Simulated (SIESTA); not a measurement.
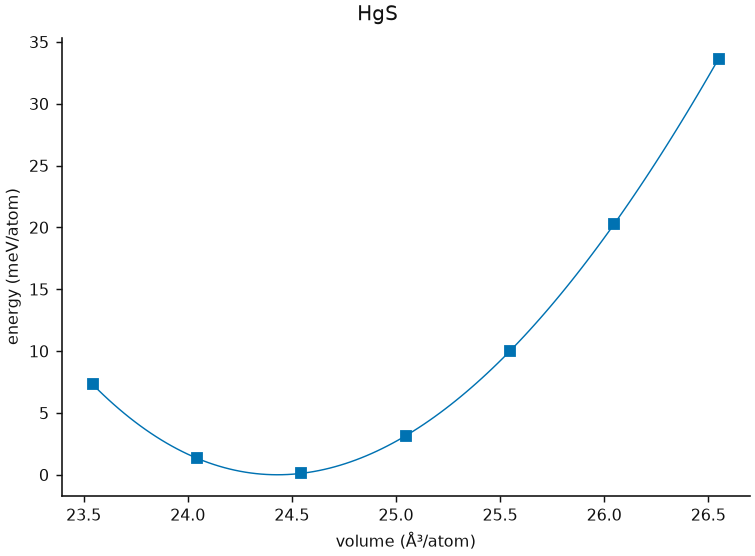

The picture above shows the energy against volume for HgS, space group F-43m (No. 216).

Structure:
```cif
data_structure
_symmetry_space_group_name_H-M 'P 1'
_symmetry_Int_Tables_number 1
_cell_length_a 4.1378
_cell_length_b 4.1378
_cell_length_c 4.1378
_cell_angle_alpha 60.000
_cell_angle_beta 60.000
_cell_angle_gamma 60.000
_cell_volume 50.09
loop_
_atom_site_label
_atom_site_type_symbol
_atom_site_fract_x
_atom_site_fract_y
_atom_site_fract_z
_atom_site_occupancy
Hg1 Hg 0.00000 0.00000 0.00000 1
S1 S 0.75000 0.75000 0.75000 1
```

Method: DFT in numerical atomic orbitals with pseudopotentials, no spin polarisation; energies at scaled volumes of the given cell, shape and fractions fixed, counted from the fit's minimum, third-order Birch-Murnaghan fit (SIESTA 5.4.2). Level: RPBE with D3(BJ).

```
         setting                          value
          k mesh                          8×8×8
     occupations                    Fermi–Dirac
  smearing width                        0.05 eV
      potentials     PseudoDojo 0.4 standard NC
program settings  basis DZP, mesh cutoff 800 Ry
```

This calculation gives: equilibrium volume 24.43 Å³/atom and bulk modulus 68.0 GPa.

Now the level changes from RPBE with D3(BJ) to revPBE with D3(BJ). Predict the effect.

The equilibrium volume rises from 24.43 to 26.13 Å³/atom (+7.0 %) and the bulk modulus falls from 68.0 to 57.7 GPa (−15 %).

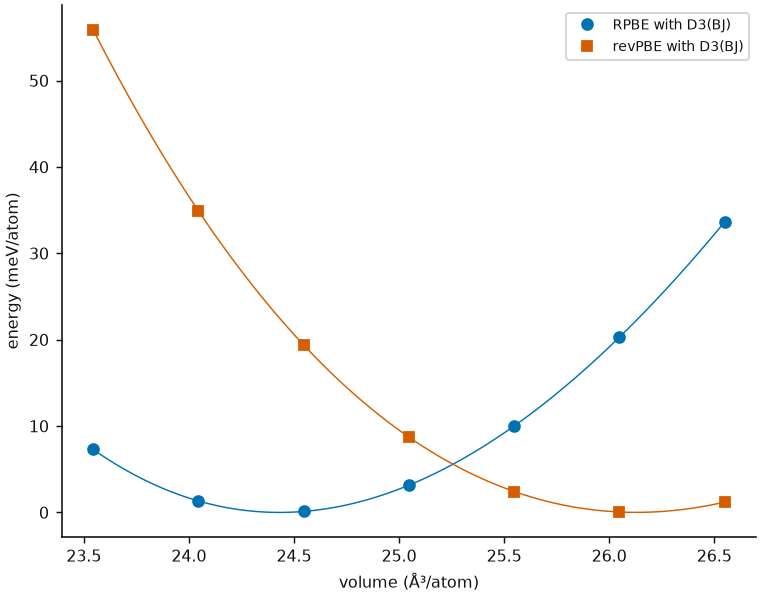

The two results together.

For both, limits of the calculation: short basis over semicore shells; spin-orbit coupling left out, heavy elements; valence orbitals made in semicore potential.

V0 and the bulk modulus come from third-order Birch–Murnaghan fits.

Wall-clock times with 2 atoms in the input: revPBE+D3(BJ) equation of state, 1.7 min; RPBE+D3(BJ) equation of state, 1.7 min. They ran on one thread of Arm Neoverse V2. Each time covers all that its run computed. The hosts were shared with other jobs.
